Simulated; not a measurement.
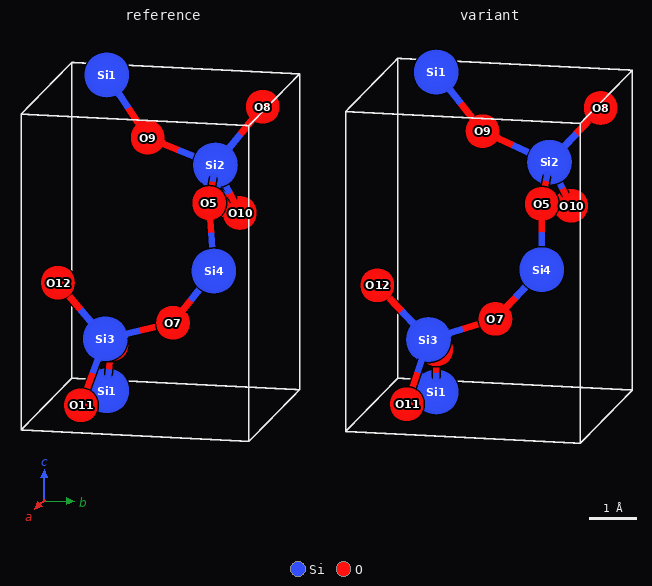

Left: solid SiO2 (set up in P4_32_12). Right: the same structure after one change, at the same scale. A ball-and-stick model of the cell of the calculation, seen slightly off an axis.

Computed with an electronic-structure code, DFT r2SCAN, scalar-relativistic, plane waves, PAW. (plane-wave cutoff 500 eV; k-point mesh 6 × 6 × 4; occupations gaussian; smearing width 0.02 eV; no spin polarisation)

**What was changed?**

Biaxial strain in the a–b plane, +3.0 %, is applied. The c axis and the atoms are relaxed.

**How do the computed properties respond?**

The volume changes by +7.5 %, with a = b 4.982 → 5.131 Å (+3.0 %), c 6.921 → 7.010 Å (+1.3 %). The largest moves relative to the cell, 0.16 Å, are those of O atoms. Largest moves by element: O 0.16 Å, Si 0.10 Å. The space group stays P4_32_12 (No. 96). It costs 4.4 meV per atom. Pressure: 0.0 GPa before, −1.0 GPa after. The principal stresses (compression positive) are 0.0 GPa along c and −1.6 GPa across it. The gap on the k-mesh: 6.35 eV before, 6.16 eV after.

Wall-clock times with 12 atoms in the input, where recorded: r2SCAN single point, 18 s on 2 threads of Arm Neoverse V2; r2SCAN cell relaxation, 2.1 min on 2 threads of virtual AMD Turin (Zen 5). Each time covers all that its run computed. The hosts were shared with other jobs. The program was a development build.
